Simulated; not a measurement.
System: Al8N8F (cell with a defect).

Input file:

```
crystal:
  lattice:
    - [0.0, 0.0, 5.0180433219]
    - [-3.1302084199, -5.4216800216, 0.0]
    - [6.2604168399, 0.0, 0.0]
  atoms:
    - { symbol: Al, position: [0.4992342259, 0.3333333333, 0.1666666667], spin: 0.1 }
    - { symbol: Al, position: [0.4992342259, 0.3333333333, 0.6666666667] }
    - { symbol: Al, position: [0.4992342259, 0.8333333333, 0.1666666667], spin: 0.1 }
    - { symbol: Al, position: [0.4992342259, 0.8333333333, 0.6666666667], spin: 0.1 }
    - { symbol: Al, position: [0.9992342259, 0.1666666667, 0.8333333333], spin: 0.1 }
    - { symbol: Al, position: [0.9992342259, 0.1666666667, 0.3333333333], spin: 0.1 }
    - { symbol: Al, position: [0.9992342259, 0.6666666667, 0.8333333333], spin: 0.1 }
    - { symbol: Al, position: [0.9992342259, 0.6666666667, 0.3333333333] }
    - { symbol: "N", position: [0.8807657741, 0.3333333333, 0.1666666667] }
    - { symbol: "N", position: [0.8807657741, 0.3333333333, 0.6666666667] }
    - { symbol: "N", position: [0.8807657741, 0.8333333333, 0.1666666667] }
    - { symbol: "N", position: [0.8807657741, 0.8333333333, 0.6666666667] }
    - { symbol: "N", position: [0.3807657741, 0.1666666667, 0.8333333333], spin: 0.1 }
    - { symbol: "N", position: [0.3807657741, 0.1666666667, 0.3333333333], spin: 0.1 }
    - { symbol: "N", position: [0.3807657741, 0.6666666667, 0.8333333333], spin: 0.1 }
    - { symbol: "N", position: [0.3807657741, 0.6666666667, 0.3333333333] }
    - { symbol: F, position: [0.2083333333, 0.0, 0.0], spin: 0.1 }
  host:
    lattice:
      - [3.1302084199, 0.0, 0.0]
      - [-1.56510421, 2.7108400108, 0.0]
      - [0.0, 0.0, 5.0180433219]
    atoms:
      - { symbol: Al, position: [0.6666666667, 0.3333333333, 0.4992342259] }
      - { symbol: Al, position: [0.3333333333, 0.6666666667, 0.9992342259] }
      - { symbol: "N", position: [0.6666666667, 0.3333333333, 0.8807657741] }
      - { symbol: "N", position: [0.3333333333, 0.6666666667, 0.3807657741] }
basis:
  ecutwfc: 420
  xc_grid: 2
kpoints:
  mp_grid: { grid: [4, 4, 4], shift: [0.0, 0.0, 0.0] }
hamiltonian:
  xc: pbe
scf:
  occupations: { method: gaussian, width: 0.01 }
output:
  forces: true
  stress: false
  eigenvalues: true
  populations: true
  charged_corrections:
    defect_position: [0.20833333, 0.0, 0.0]
    epsilon: [[8.2944, 0.0, 0.0], [0.0, 8.2944, 0.0], [0.0, 0.0, 9.8365]]
  write_density: true
  write_potential: true
  elf: true
  volumetric_format: npy
magnetization:
  spin_polarized: true
relax:
  adjacent_minimum: "off"
  f_tol: 0.025
  max_steps: 45
```

Command:

```sh
dft run input.yaml --threads 4 --pin off --max-ram 8192MiB --backend cpu --events-out ev --progress --plain --runs-dir out
```

The fields are those of the relaxed geometry.

The SCF solution may not be the lowest one; the program warned that a starting moment wasn't kept; spin-polarised, but the moments vanished.

All numbers below come from DFT PBE, scalar-relativistic, plane waves, PAW.

Q: What will maps of the valence pseudo-density and electron localisation function show?

A: Al–N (1.84 Å): ρ is about 0.73 e/Å³ halfway; the ELF peaks at about 0.90 in the valence shell of N, 0.7 Å from its nucleus, and is about 0.85 at the midpoint.
Al–F (1.88 Å): the density is about 0.48 e/Å³ at the midpoint; the ELF peaks at about 0.80 in the valence shell of F, 0.6 Å from its nucleus, and is about 0.60 at the midpoint.
Al–N (1.88 Å): ρ is about 0.69 e/Å³ halfway; the ELF peaks at about 0.90 between the atoms.
Al–N (1.97 Å): ρ is about 0.59 e/Å³ halfway; the ELF peaks at about 0.90 between the atoms.

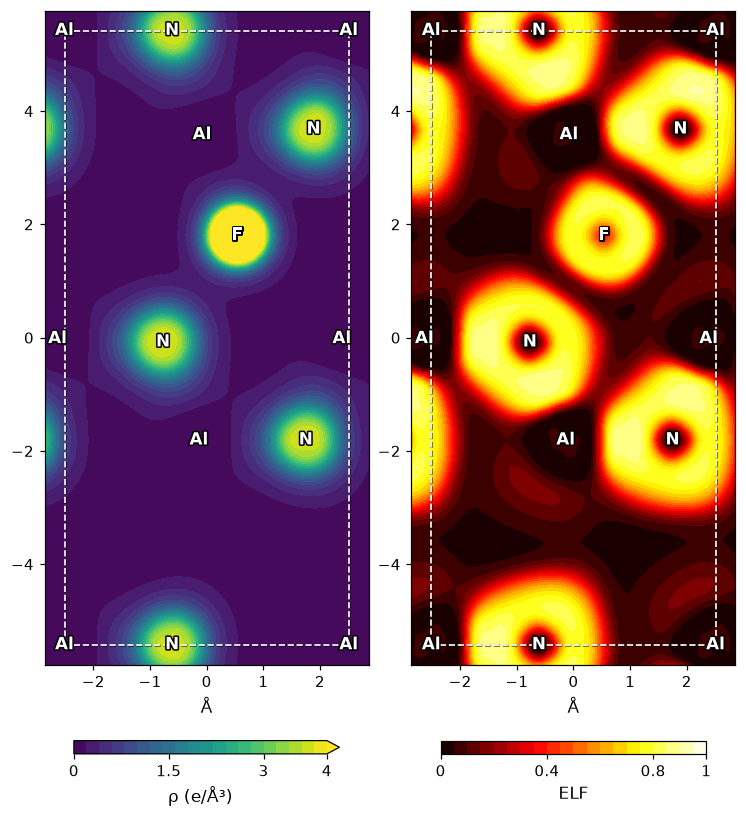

Computed valence pseudo-density and electron localisation function on the (011) plane of the calculation cell, in this order. 

Cost: the PBE relaxation behind this (17 atoms in its input) took 2.2 min on 4 threads of Arm Neoverse V2, with a peak memory of 0.86 GiB. The machine was shared, and the program was a development build.
